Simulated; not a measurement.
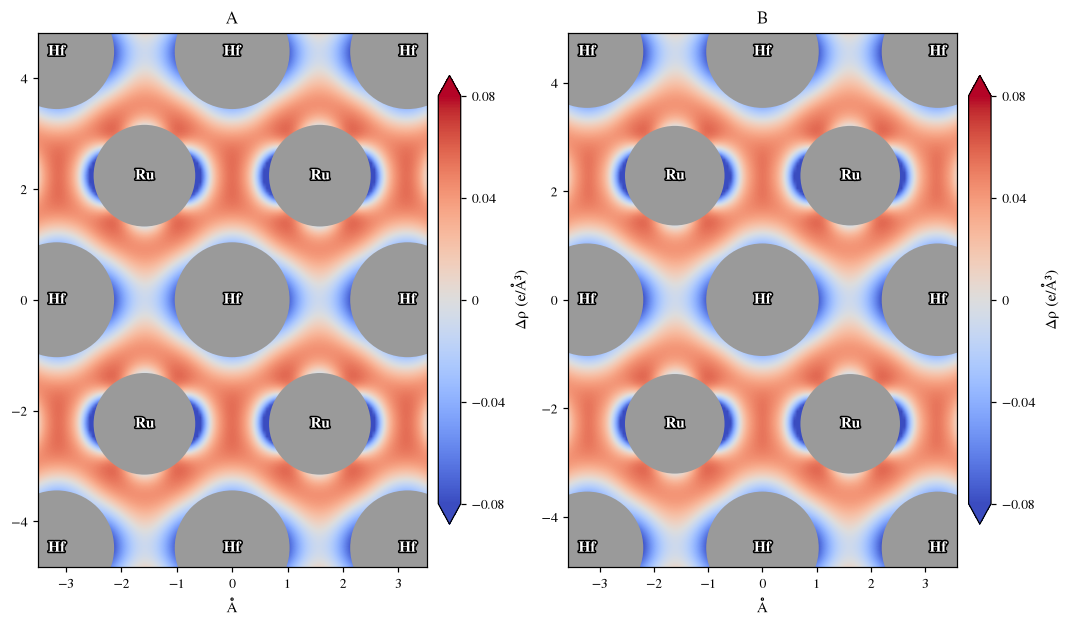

HfRu: deformation density on the (110) plane of the conventional cell at two volumes, with the same fractional coordinates and one colour scale. Grey discs cover the cores. Panel A has 94 % of the volume of panel B.

Space group Pm-3m.

The calculation used DFT PBE, scalar-relativistic, plane waves, PAW.

> What changes between the database cell and the scaled one?

From B to A, Hf–Ru goes from 2.80 to 2.74 Å, and Δρ at its midpoint stays at +0.04 e/Å³. From B to A, Ru–Ru goes from 3.23 to 3.17 Å, and Δρ at its midpoint from +0.05 to +0.06 e/Å³. The pressure is 3 GPa in B and 17 GPa in A. The rearranged charge is 0.32 e an atom in B and 0.31 e in A.

Cost: of two timed runs behind this (inputs of 2 atoms), the shorter took 5.8 s of wall time and the longer 6 s, on 2 threads of Arm Neoverse V2. The hosts were shared, and the program was a development build.
